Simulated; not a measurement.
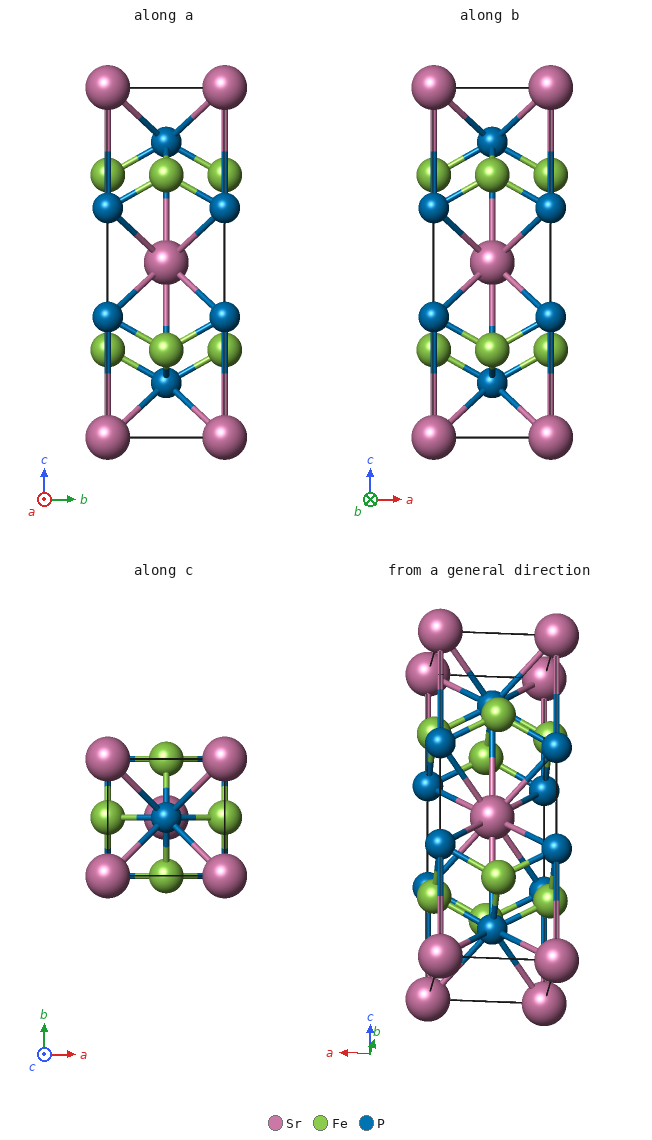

The crystal in a ball-and-stick representation, seen along the a axis, along the b axis, along the c axis and from a general direction. The frame is the conventional unit cell; atoms at its boundary are shown with their periodic copies.

Cell dimensions are a = 3.79 Å, b = 3.79 Å, c = 11.34 Å, α = 90.00°, β = 90.00°, γ = 90.00°.

Bonding distances used: Fe–P up to 2.74 Å, P–Sr up to 3.93 Å (cut-off distances).

Q: Read off the composition.

A: SrFe$_{2}$P$_{2}$. The cell holds 2 Sr, 4 Fe, 4 P, counting shared atoms by their share.

Q: What lattice type does the structure have?

A: Body-centred tetragonal.

Q: What is the name of this structure type?

A: ThCr₂Si₂ type.

Its origin is a structure listed in the Materials Project. Earlier steps of the study may have refined or changed the cell and positions. It went into a calculation with the program.

The PBEsol single point behind this (5 atoms in its input) took 5 min (wall time) on one thread of Arm Neoverse V1, with a peak memory of 1.2 GiB. The host was shared with other jobs. The program was a development build.
